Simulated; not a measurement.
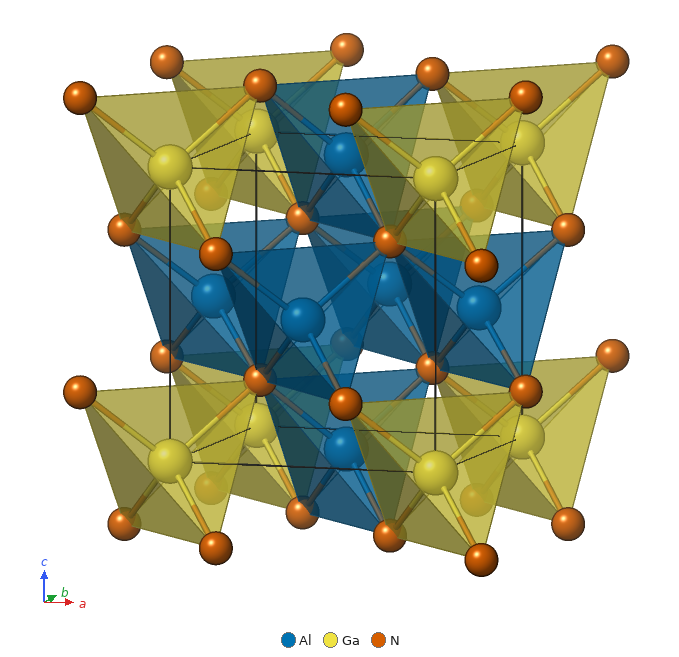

Crystal structure, polyhedral style, seen slightly off an axis. The conventional unit cell is drawn as a box. A few atoms beyond the faces are included. Cell: a = 4.275 Å, b = 4.275 Å, c = 4.543 Å, α = 90.00°, β = 90.00°, γ = 90.00°.

Describe this structure.

The compound is Al3GaN4. The space group is P-42m (No. 111); the lattice is primitive tetragonal. The cell has 8 atoms, namely 3 Al, 1 Ga, 4 N. The polyhedra are AlN4 tetrahedra and GaN4 tetrahedra; they share corners. Al is coordinated by four N in a distorted tetrahedral arrangement at about 1.9 Å. The Ga atoms are each bonded to four N in a tetrahedral arrangement at about 1.9 Å. Each N atom is coordinated by three Al and one Ga in a tetrahedral arrangement (about 1.9 Å to Al, 1.9 Å to Ga). The bonds build a three-dimensional framework.

The cell started as a structure listed in the Materials Project. Later steps of the study changed the cell or its atoms. A calculation with the program used it as input.

At this level of theory the run's own cell isn't at rest (compressed, at 6 GPa), so its distances can differ from those at equilibrium, the more so the softer the solid.

Cost: the run behind this (8 atoms in its input, 2 SCF iterations) needed 14 s of wall time on 2 threads of Intel Xeon at 2.7 GHz, with a peak memory of 0.4 GiB. Launch command: `dft run input.yaml --threads 2 --pin off --max-ram 5120MiB --backend cpu --events-out ev --progress --plain --runs-dir out`. The host was shared, so the time is rough. The program was a development build.
